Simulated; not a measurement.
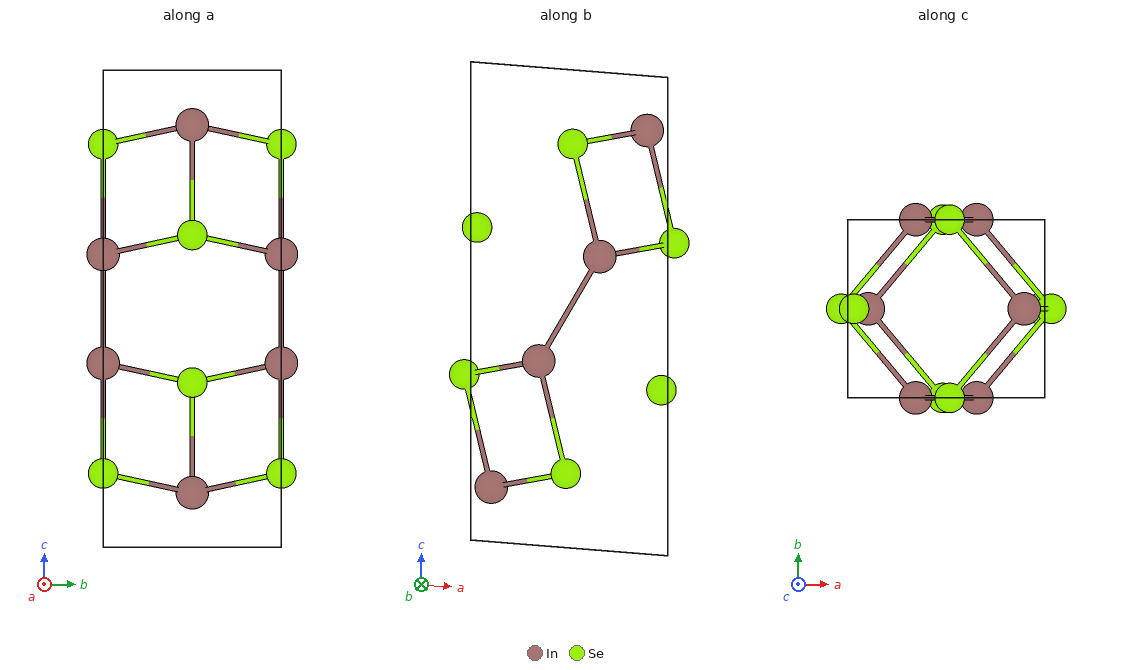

The figure gives a ball-and-stick picture of the atoms, viewed along the a axis, along the b axis and along the c axis. The lines enclose the conventional unit cell; boundary atoms appear with their images.

A stick is drawn for In–In up to 2.98 Å, In–Se up to 3.37 Å (cut-off distances).

Read off the composition.

Answer. InSe. The cell holds 4 In, 4 Se, counting shared atoms by their share.

Which Bravais lattice does it have?

Answer. Primitive monoclinic.

Describe the environment of the Se atoms.

Answer. Three In in a trigonal pyramidal arrangement.

It goes back to a structure as deposited in the Crystallography Open Database. The cell was then strained or its atoms displaced on purpose. The program was used for an electronic-structure calculation on it.

At this level of theory the run's own cell isn't at rest (force components up to 1.1 eV/Å), so its distances can differ from those at equilibrium, the more so the softer the solid.

A run of the PBEsol single point behind this (8 atoms in its input) took 19 s of wall time on 2 threads of Arm Neoverse V1, with a peak memory of 0.75 GiB. The host was shared, and the program was a development build.
